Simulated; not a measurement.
The cell of CsCdF₃ in space group Pm-3m. The cell is taken from the end point of a relaxation with the program, DFT PBEsol, scalar-relativistic, plane waves, PAW.

```
Cs Cd F
1.0
     4.46248    0.00000    0.00000
     0.00000    4.46248    0.00000
     0.00000    0.00000    4.46248
Cs Cd F
1 1 3
Direct
  0.00000 0.00000 0.00000
  0.50000 0.50000 0.50000
  0.00000 0.50000 0.50000
  0.50000 0.00000 0.50000
  0.50000 0.50000 0.00000
```

Question: Take as void every point where the procrystal density (the sum of the densities of spherically averaged neutral Hartree-Fock atoms) is below 0.005 e/bohr³. From Rb on the atoms have core potentials, so only their outer electrons count. What do the voids look like?

Answer: The voids take about 3.1 % of the cell (2.7 Å³ of 88.9 Å³) and are bounded by about 16 Å² of surface per cell. They are isolated pockets that do not connect across cells.

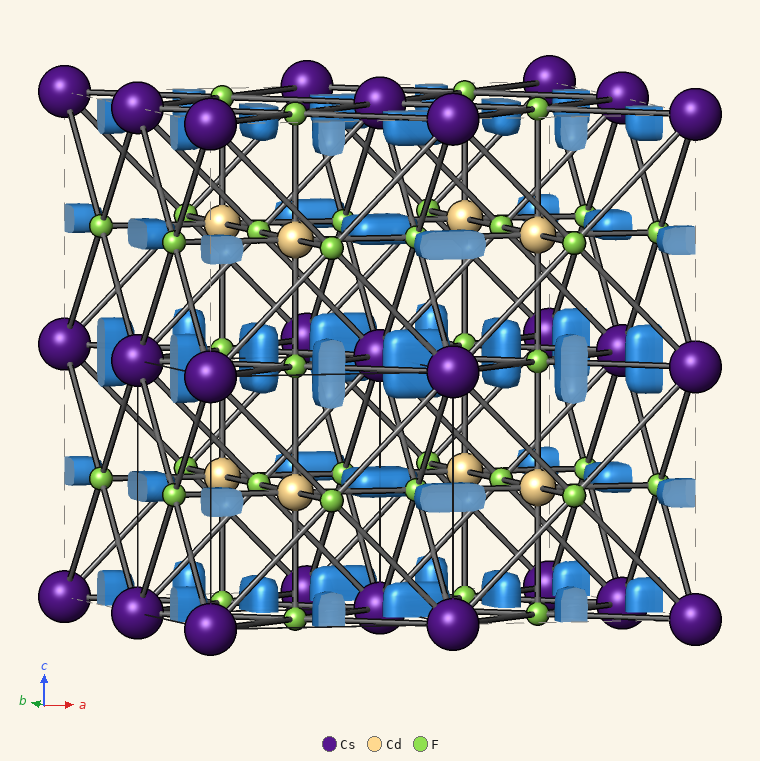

The voids drawn in 2×2×2 cells, view from a free direction. Pale faces close the region where the drawn box cuts it.

Time and hardware: a run of the PBEsol cell relaxation behind this (5 atoms in its input) took 6 s of wall time on 2 threads of AMD EPYC 7R43 (Zen 3), with a peak memory of 0.47 GiB. The host was shared, and the program was a development build.
